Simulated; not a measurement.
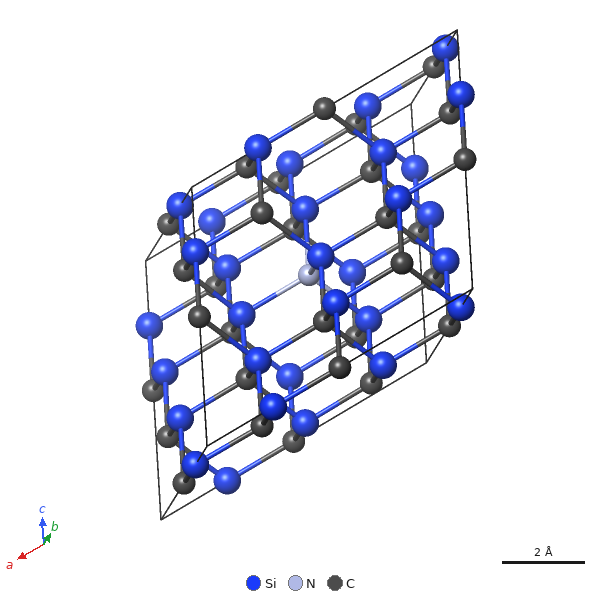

Drawn in the ball-and-stick manner and seen from a general direction. The outline marks the supercell. The host is SiC, in a cell of 32 sites, and the cell carries a charge of +1.

Name the defect and give its surroundings.

Nitrogen on a carbon site (a substitutional impurity). It is bonded to four Si in a tetrahedral arrangement at about 1.9 Å.

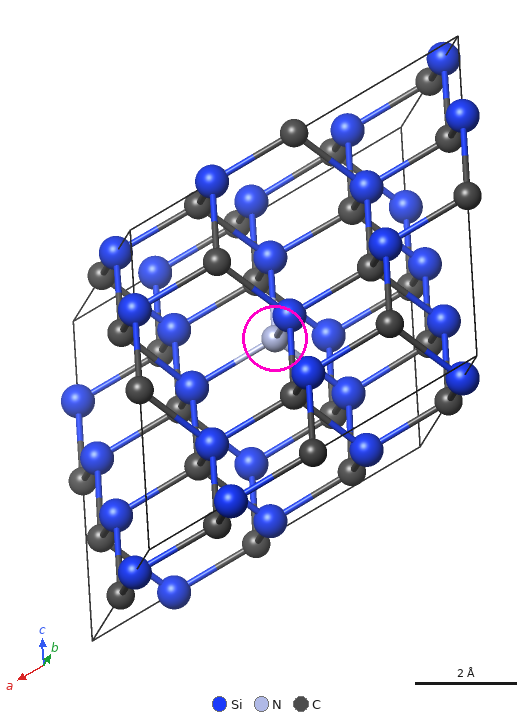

The same cell with a ring at the defect's site.

The atoms were relaxed in the host's cell with DFT PBE, scalar-relativistic, plane waves, PAW.

Time and hardware: the PBE relaxation behind this (32 atoms in its input) needed 3.8 s of wall time on 8 threads of Arm Neoverse V1, with a peak memory of 0.68 GiB. The machine was shared, and the program was a development build.
